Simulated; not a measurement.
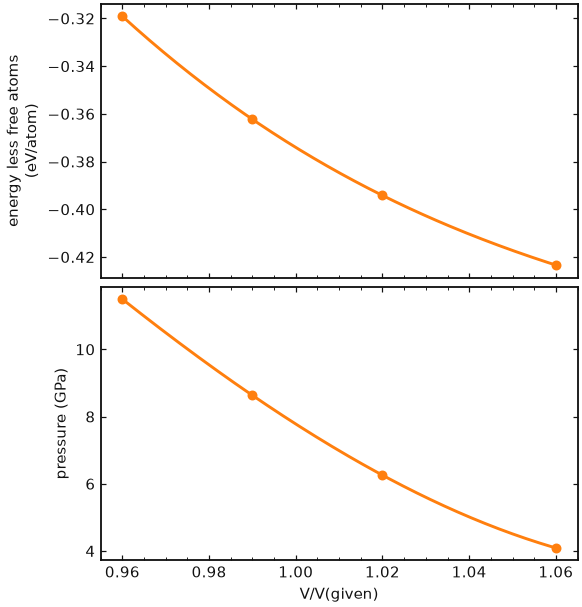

Caption: Energy less free atoms and pressure against V/V(given) for Hg, space group P6/mmm (No. 191).

V(given) is 23.03 Å³/atom.

The energy less free atoms falls from −0.3191 eV/atom at V/V(given) 0.96 to −0.4234 eV/atom at 1.06. The pressure falls from 11.494 GPa at V/V(given) 0.96 to 4.090 GPa at 1.06.

How it was computed, with an electronic-structure code: periodic Kohn-Sham DFT of a crystal at fixed atoms, scaled to the stated factor times the given cell; pressure positive in compression, energy less spherical unpolarised free atoms. Level: PBEsol, no spin-orbit coupling.

method all-electron LAPW; relativity scalar; k mesh 8×8×9; occupations Fermi–Dirac; smearing width 0.05 eV; basis error target 0.5 (meV/atom); nucleus Gaussian.

Cell as given: a = 4.540 Å, b = 4.540 Å, c = 3.870 Å, α = 90.00°, β = 90.00°, γ = 120.00°; 3 atoms.

Limits of the calculation: no spin-orbit coupling on heavy atoms; the volumes run don't bracket the minimum of the energy, so any equilibrium value is extrapolated; the atomic fractions, and in a volume scan the shape, are frozen while scaling, which makes layered, chain and framework solids too stiff.

One of the inputs:
```
crystal:
  lattice:
    - [4.5700691356, 0.0, 0.0]
    - [-2.2850345678, 3.9577959684, 0.0]
    - [0.0, 0.0, 3.895629886]
  atoms:
    - { symbol: Hg, position: [0.3333333333, 0.6666666667, 0.5] }
    - { symbol: Hg, position: [0.0, 0.0, 0.0] }
    - { symbol: Hg, position: [0.6666666667, 0.3333333333, 0.5] }
kpoints:
  mp_grid: { grid: [8, 8, 9] }
  band_path:
    path:
      - [0.0, 0.0, 0.0]
      - [0.5, 0.0, 0.0]
      - [0.3333333333, 0.3333333333, 0.0]
      - [0.0, 0.0, 0.0]
      - [0.0, 0.0, 0.5]
      - [0.5, 0.0, 0.5]
      - [0.3333333333, 0.3333333333, 0.5]
      - [0.0, 0.0, 0.5]
      - [0.5, 0.0, 0.5]
    npoints: 5
scf:
  occupations: { method: fermi_dirac, width: 0.05 }
hamiltonian:
  xc: pbesol
  pseudopotentials: { kind: all_electron, lapw: { basis_error: 0.0005 } }
output:
  forces: true
  stress: true
  eigenvalues: true
```

Run as:
```bash
dft run input.yaml --threads 1 --pin off --max-ram 4096MiB --backend cpu --events-out ev --progress --plain --runs-dir out
```

Timing: 4 timed runs behind this (inputs of 3 atoms) took 2.3 to 2.4 min of wall time each, on one thread of Arm Neoverse V1. The hosts were shared, and the program was a development build.
